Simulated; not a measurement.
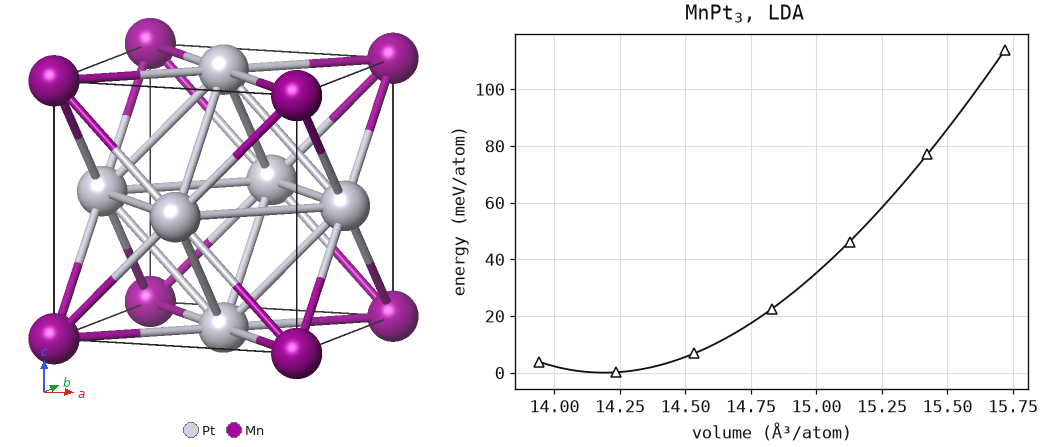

Plotted: energy against volume for MnPt₃, space group Pm-3m (No. 221). The conventional cell is drawn beside the plot.

Starting cell:
```
CELL_PARAMETERS angstrom
3.90000 0.00000 0.00000
0.00000 3.90000 0.00000
0.00000 0.00000 3.90000
ATOMIC_POSITIONS crystal
Pt 0.50000 0.50000 0.00000
Pt 0.50000 0.00000 0.50000
Pt 0.00000 0.50000 0.50000
Mn 0.00000 0.00000 0.00000
```

Calculation: plane-wave DFT, collinear spins; energies at scaled volumes of the given cell, shape and fractions fixed, counted from the fit's minimum, third-order Birch-Murnaghan fit. Level: LDA, collinear spin.

k mesh 7×7×7; occupations Fermi–Dirac; smearing width 0.05 eV; potentials built-in PAW; wave cutoff 420 eV; density cutoff 1680 eV.

This calculation gives: equilibrium volume 14.19 Å³/atom and bulk modulus 273 GPa.

Now the level changes from LDA to PBEsol. How do these quantities change?

The equilibrium volume rises from 14.19 to 14.53 Å³/atom (+2.4 %) and the bulk modulus falls from 273 to 253 GPa (−7.3 %).

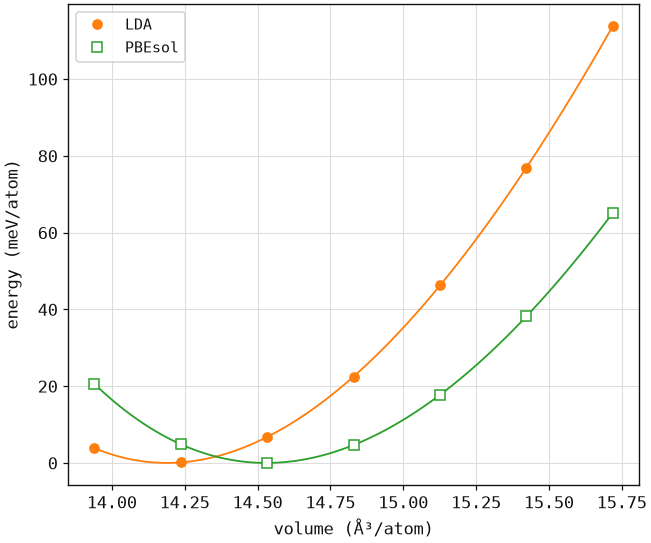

The two results together.

For both, limits of the calculation: spin-orbit coupling left out, heavy elements.

V0 and the bulk modulus come from third-order Birch–Murnaghan fits.

Wall time of the runs with 4 atoms in the input: LDA single point (7 runs), 6.5 to 7.2 s each; PBEsol single point (7 runs), 6.9 to 9.5 s each; LDA equation of state, 48 s; PBEsol equation of state, 54 s. They ran on one thread of Intel Xeon at 2.3 GHz. Each time covers all that its run computed. The hosts were shared, and the program was a development build.
